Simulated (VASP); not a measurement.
TiN: geometry relaxation (part 2 of 2)

The same run, continued: TiN (Fm-3m, 2 atoms in the cell); Kohn-Sham DFT of a periodic cell, PBEsol, VASP PAW PBE potentials, recommended, no spin polarisation (VASP 6.6.1); cutoff 600 eV, 16×16×16 k-mesh, methfessel-paxton of 0.1 eV. The structure derives from an entry of the Crystallography Open Database.

Geometry of the input (Å; fractional positions):
```
0.0000  2.1190  2.1190
2.1190  0.0000  2.1190
2.1190  2.1190  0.0000
Ti 0.0000  0.0000  0.0000
N  0.5000  0.5000  0.5000
```

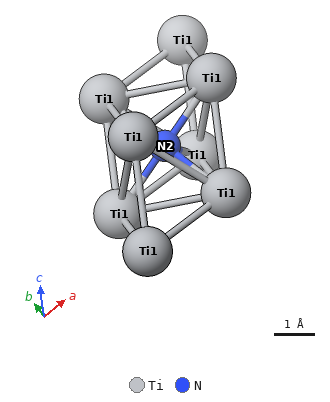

*The geometry at step 1 of the log (ball-and-stick view of the cell of the calculation, seen slightly off an axis; atoms are numbered from 1 in the order of the input).*

**Parts of OUTCAR, continued**
```
   k-points           NKPTS =    145   k-points in BZ     NKDIM =    145   number of bands    NBANDS=     12
   number of dos      NEDOS =    301   number of ions     NIONS =      2
   total plane-waves  NPLWV =  13824
   dimension x,y,z NGX =    24 NGY =   24 NGZ =   24
   dimension x,y,z NGXF=    48 NGYF=   48 NGZF=   48
   ions per type =               1   1
   NGX,Y,Z   is equivalent  to a cutoff of  13.31, 13.31, 13.31 a.u.
   NGXF,Y,Z  is equivalent  to a cutoff of  26.63, 26.63, 26.63 a.u.
 SYSTEM =  unknown system
   PREC   = accura    normal or accurate (medium, high low for compatibility)
   ISTART =      0    job   : 0-new  1-cont  2-samecut
   ICHARG =      2    charge: 1-file 2-atom 10-const
   ISPIN  =      1    spin polarized calculation?
   LNONCOLLINEAR =      F non collinear calculations
   LSORBIT =      F    spin-orbit coupling
   LASPH  =      T    aspherical Exc in radial PAW
   ENCUT  =  600.0 eV  44.10 Ry    6.64 a.u.   5.99  5.99  5.99*2*pi/ulx,y,z
   NELM   =     80;   NELMIN=  2; NELMDL= -5     # of ELM steps
   EDIFF  = 0.1E-05   stopping-criterion for ELM
   LREAL  =      F    real-space projection
   EDIFFG = -.1E-01   stopping-criterion for IOM
   NSW    =     90    number of steps for IOM
   IBRION =      2    ionic relax: 0-MD 1-quasi-New 2-CG
   NFREE  =      1    steps in history (QN), initial steepest desc. (CG)
   ISIF   =      3    stress and relaxation
   ISYM   =      2    0-nonsym 1-usesym 2-fastsym
   POTIM  = 0.5000    time-step for ionic-motion
   TEBEG  =    0.0;   TEEND  =   0.0 temperature during run
   PSTRESS=    0.0 pullay stress
   NELECT =      17.0000    total number of electrons
   NUPDOWN=      -1.0000    fix difference up-down
   EMIN   =  10.00;   EMAX   =-10.00  energy-range for DOS
   EFERMI =   0.00;   METHOD = LEGACY
   ISMEAR =     1;   SIGMA  =   0.10  broadening in eV -4-tet -1-fermi 0-gaus
   EFERMI_NEDOS =   21; number of points for ismear=-14 and -15
   IALGO  =     38    algorithm
   IMIX   =      4    mixing-type and parameters
     AMIX     =   0.40;   BMIX     =  1.00
     AMIX_MAG =   1.60;   BMIX_MAG =  1.00
  volume/ion in A,a.u.               =       9.51        64.21
  Fermi-wavevector in a.u.,A,eV,Ry     =   1.576704  2.979539 33.824024  2.485996
  Thomas-Fermi vector in A             =   2.677497
   LORBIT       =      0    0 simple, 1 ext, 2 COOP (PROOUT), +10 PAW based schemes
   GGA     = PS    functional components
   LHFCALC =     F    Hartree Fock is set to
   AEXX    =    0.0000 exact exchange contribution
   IVDW    =     0    specifies the selected vdW correction
   LEPSILON=     F    determine dielectric tensor
   LRPA    =     F    only Hartree local field effects (RPA)
 conjugate gradient relaxation of ions
 non-spin polarized calculation
 Methfessel and Paxton  Order N= 1 SIGMA  =   0.10
  energy-cutoff  :      600.00
  volume of cell :       19.03
 maximum number of plane-waves:       652
   NGX = 11   NGY = 11   NGZ = 11

--------------------------------------- Ionic step        1  -------------------------------------------

 number of electron      17.0000001 magnetization

 Free energy of the ion-electron system (eV)
  ---------------------------------------------------
  ext. energy  EPLUGINS =         0.00000000
  ---------------------------------------------------
  free energy    TOTEN  =       -20.77361488 eV

  energy without entropy =      -20.77224881  energy(sigma->0) =      -20.77315952

------------------------ aborting loop because EDIFF is reached ----------------------------------------

  FORCE on cell =-STRESS in cart. coord.  units (eV):
  Direction    XX          YY          ZZ          XY          YZ          ZX
  --------------------------------------------------------------------------------------
  -------------------------------------------------------------------------------------
  Total       -0.7814337     -0.7814337     -0.7814337      0.0000000     -0.0000000     -0.0000000
  in kB      -65.7930272    -65.7930272    -65.7930272      0.0000000     -0.0000000     -0.0000000
  external PRESSURE =     -65.7930272 kB  Pullay stress =       0.0000000 kB

 VOLUME and BASIS-vectors are now :
 -----------------------------------------------------------------------------
  energy-cutoff  :      600.00
  volume of cell :       19.03
      direct lattice vectors                 reciprocal lattice vectors
     0.000000000  2.119000000  2.119000000    -0.235960359  0.235960359  0.235960359
     2.119000000  0.000000000  2.119000000     0.235960359 -0.235960359  0.235960359
     2.119000000  2.119000000  0.000000000     0.235960359  0.235960359 -0.235960359

 POSITION                                       TOTAL-FORCE (eV/Angst)
 -----------------------------------------------------------------------------------
      0.00000      0.00000      0.00000         0.000000     -0.000000     -0.000000
      2.11900      2.11900      2.11900        -0.000000      0.000000      0.000000
 -----------------------------------------------------------------------------------
    total drift:                                0.000000     -0.000000     -0.000000

  FREE ENERGIE OF THE ION-ELECTRON SYSTEM (eV)
  ---------------------------------------------------
  free  energy   TOTEN  =       -20.7736148768 eV

  energy  without entropy=      -20.7722488124  energy(sigma->0) =      -20.77315952

--------------------------------------- Ionic step        2  -------------------------------------------

 number of electron      16.9999998 magnetization

------------------------ aborting loop because EDIFF is reached ----------------------------------------

  FORCE on cell =-STRESS in cart. coord.  units (eV):
  Direction    XX          YY          ZZ          XY          YZ          ZX
  --------------------------------------------------------------------------------------
  -------------------------------------------------------------------------------------
  Total        1.2241716      1.2241716      1.2241716      0.0000000      0.0000000     -0.0000000
  in kB      109.1246189    109.1246189    109.1246189      0.0000000      0.0000000     -0.0000000
  external PRESSURE =     109.1246189 kB  Pullay stress =       0.0000000 kB

 VOLUME and BASIS-vectors are now :
 -----------------------------------------------------------------------------
  energy-cutoff  :      600.00
  volume of cell :       17.97
      direct lattice vectors                 reciprocal lattice vectors
     0.000000000  2.079058506  2.079058506    -0.240493473  0.240493473  0.240493473
     2.079058506  0.000000000  2.079058506     0.240493473 -0.240493473  0.240493473
     2.079058506  2.079058506 -0.000000000     0.240493473  0.240493473 -0.240493473

 POSITION                                       TOTAL-FORCE (eV/Angst)
 -----------------------------------------------------------------------------------
      0.00000      2.07906      2.07906         0.000000     -0.000000     -0.000000
      2.07906      2.07906      2.07906        -0.000000      0.000000      0.000000
 -----------------------------------------------------------------------------------
    total drift:                               -0.000000     -0.000000     -0.000000

  FREE ENERGIE OF THE ION-ELECTRON SYSTEM (eV)
  ---------------------------------------------------
  free  energy   TOTEN  =       -20.7620856958 eV

  energy  without entropy=      -20.7606508524  energy(sigma->0) =      -20.76160741

--------------------------------------- Ionic step        3  -------------------------------------------

 number of electron      16.9999998 magnetization

 Free energy of the ion-electron system (eV)
  ---------------------------------------------------
  ext. energy  EPLUGINS =         0.00000000
  ---------------------------------------------------
  free energy    TOTEN  =       -20.78267513 eV

  energy without entropy =      -20.78127858  energy(sigma->0) =      -20.78220961

 E-fermi :  11.6677     XC(G=0): -13.3641     alpha+bet :-19.7743

 val. band max:       11.6642060366   @ k =   0.3750   0.1250   0.0000
 cond. band min:      11.6688056064   @ k =  -0.1875   0.0625   0.0000
 fundamental gap:      0.0045995698
 Fermi energy:        11.6677403888

 k-point     1 :       0.0000    0.0000    0.0000
  band No.  band energies     occupation
      1     -45.9141      2.00000
      2     -21.9748      2.00000
      3     -21.9748      2.00000
      4     -21.9748      2.00000
      5      -5.5389      2.00000
      6       9.6066      2.00000
      7       9.6066      2.00000
      8       9.6066      2.00000
      9      11.0042      2.00000
     10      11.0042      2.00000
     11      11.0042      2.00000
     12      12.2525     -0.00000

 k-point     2 :       0.0625    0.0000    0.0000
  band No.  band energies     occupation
      1     -45.9100      2.00000
      2     -22.0039      2.00000
      3     -21.9771      2.00000
      4     -21.9771      2.00000
      5      -5.4582      2.00000
      6       9.1387      2.00000
      7       9.2539      2.00000
      8       9.2539      2.00000
      9      11.1273      2.00000
     10      11.1273      2.00000
     11      11.2524      2.00000
     12      12.6161     -0.00000

 k-point     3 :       0.1250    0.0000    0.0000
  band No.  band energies     occupation
      1     -45.8980      2.00000
      2     -22.0860      2.00000
      3     -21.9839      2.00000
      4     -21.9839      2.00000
      5      -5.2237      2.00000
      6       8.1876      2.00000
      7       8.5671      2.00000
      8       8.5671      2.00000
      9      11.3811      2.00039
     10      11.3811      2.00039
     11      11.6331      1.54943
     12      13.4392     -0.00000

 k-point     4 :       0.1875    0.0000    0.0000
  band No.  band energies     occupation
      1     -45.8800      2.00000
      2     -22.2069      2.00000
      3     -21.9939      2.00000
      4     -21.9939      2.00000
      5      -4.8587      2.00000
      6       7.0973      2.00000
      7       7.8601      2.00000
      8       7.8601      2.00000
      9      11.7283      0.15509
     10      11.7283      0.15509
     11      11.9957     -0.00004
     12      14.4078      0.00000

 k-point     5 :       0.2500    0.0000    0.0000
  band No.  band energies     occupation
      1     -45.8587      2.00000
      2     -22.3465      2.00000
      3     -22.0057      2.00000
      4     -22.0057      2.00000
      5      -4.3993      2.00000
      6       6.0047      2.00000
      7       7.2312      2.00000
      8       7.2312      2.00000
      9      12.1515     -0.00000
     10      12.1515     -0.00000
     11      12.3890     -0.00000
     12      15.3771      0.00000

 [... the levels of 18 k-points are left out ...]

 k-point    24 :      -0.0625    0.0625    0.0000
  band No.  band energies     occupation
      1     -45.9032      2.00000
      2     -22.0442      2.00000
      3     -21.9925      2.00000
      4     -21.9758      2.00000
      5      -5.3276      2.00000
      6       8.4982      2.00000
      7       8.7231      2.00000
      8       9.0445      2.00000
      9      11.1265      2.00000
     10      11.4370      2.00524
     11      11.5494      2.07037
     12      12.7134     -0.00000

 [... further k-points ...]

------------------------ aborting loop because EDIFF is reached ----------------------------------------

  FORCE on cell =-STRESS in cart. coord.  units (eV):
  Direction    XX          YY          ZZ          XY          YZ          ZX
  --------------------------------------------------------------------------------------
  -------------------------------------------------------------------------------------
  Total       -0.0030897     -0.0030897     -0.0030897     -0.0000000     -0.0000000      0.0000000
  in kB       -0.2661418     -0.2661418     -0.2661418     -0.0000000     -0.0000000      0.0000000
  external PRESSURE =      -0.2661418 kB  Pullay stress =       0.0000000 kB

 VOLUME and BASIS-vectors are now :
 -----------------------------------------------------------------------------
  energy-cutoff  :      600.00
  volume of cell :       18.60
      direct lattice vectors                 reciprocal lattice vectors
     0.000000000  2.102935476  2.102935476    -0.237762882  0.237762882  0.237762882
     2.102935476  0.000000000  2.102935476     0.237762882 -0.237762882  0.237762882
     2.102935476  2.102935476 -0.000000000     0.237762882  0.237762882 -0.237762882

 POSITION                                       TOTAL-FORCE (eV/Angst)
 -----------------------------------------------------------------------------------
      0.00000      0.00000      0.00000         0.000000      0.000000     -0.000000
      2.10294      2.10294      2.10294         0.000000      0.000000      0.000000
 -----------------------------------------------------------------------------------
    total drift:                                0.000000     -0.000000     -0.000000

  FREE ENERGIE OF THE ION-ELECTRON SYSTEM (eV)
  ---------------------------------------------------
  free  energy   TOTEN  =       -20.7826751251 eV

  energy  without entropy=      -20.7812785796  energy(sigma->0) =      -20.78220961

 reached required accuracy - stopping structural energy minimisation
```

**CONTCAR**
```
TiN
   1.00000000000000
     0.0000000000000000    2.1029354761026462    2.1029354761026462
     2.1029354761026462    0.0000000000000000    2.1029354761026462
     2.1029354761026462    2.1029354761026462   -0.0000000000000000
  Ti              N
     1     1
Direct
     0.0000000000000000    0.0000000000000000    0.0000000000000000
     0.5000000000000000    0.5000000000000000    0.5000000000000000

  0.00000000E+00  0.00000000E+00  0.00000000E+00
  0.00000000E+00  0.00000000E+00  0.00000000E+00
```

**Trajectory as extended XYZ (Å, eV, eV/Å), 3 frames, from step=0 to step=2**
```
2
Lattice="0.0000 2.1190 2.1190 2.1190 0.0000 2.1190 2.1190 2.1190 0.0000" Properties=species:S:1:pos:R:3:forces:R:3 step=0 energy=-20.77361
Ti    0.0000    0.0000    0.0000    0.0000   0.0000   0.0000
N     2.1190    2.1190    2.1190    0.0000   0.0000   0.0000
2
Lattice="0.0000 2.0791 2.0791 2.0791 0.0000 2.0791 2.0791 2.0791 -0.0000" Properties=species:S:1:pos:R:3:forces:R:3 step=1 energy=-20.76209
Ti    0.0000    2.0791    2.0791    0.0000   0.0000   0.0000
N     2.0791    2.0791    2.0791    0.0000   0.0000   0.0000
2
Lattice="0.0000 2.1029 2.1029 2.1029 0.0000 2.1029 2.1029 2.1029 -0.0000" Properties=species:S:1:pos:R:3:forces:R:3 step=2 energy=-20.78268
Ti    0.0000    0.0000    0.0000    0.0000   0.0000   0.0000
N     2.1029    2.1029    2.1029    0.0000   0.0000   0.0000
```

**Results in brief**

```tsv
quantity	value
outcome	converged
space group (tolerance 0.01 Å)	Fm-3m (225)
electrons treated	17
free energy	−20.7827 eV
Fermi energy	11.668 eV
gap on the k-point mesh	none (metallic)
pressure	−0.03 GPa
final volume	18.60 Å³
largest force (length of the vector) at the end	under 0.001 eV/Å
final cell	a = 2.974 Å, b = 2.974 Å, c = 2.974 Å, α = 60.00°, β = 60.00°, γ = 60.00°
hardware	1 thread of Intel Xeon (Sapphire Rapids), 64 GiB of memory available, shared host
wall time	44 s
peak memory	0.18 GiB
```

The cell holds an odd number of electrons but the run has no spin polarisation.
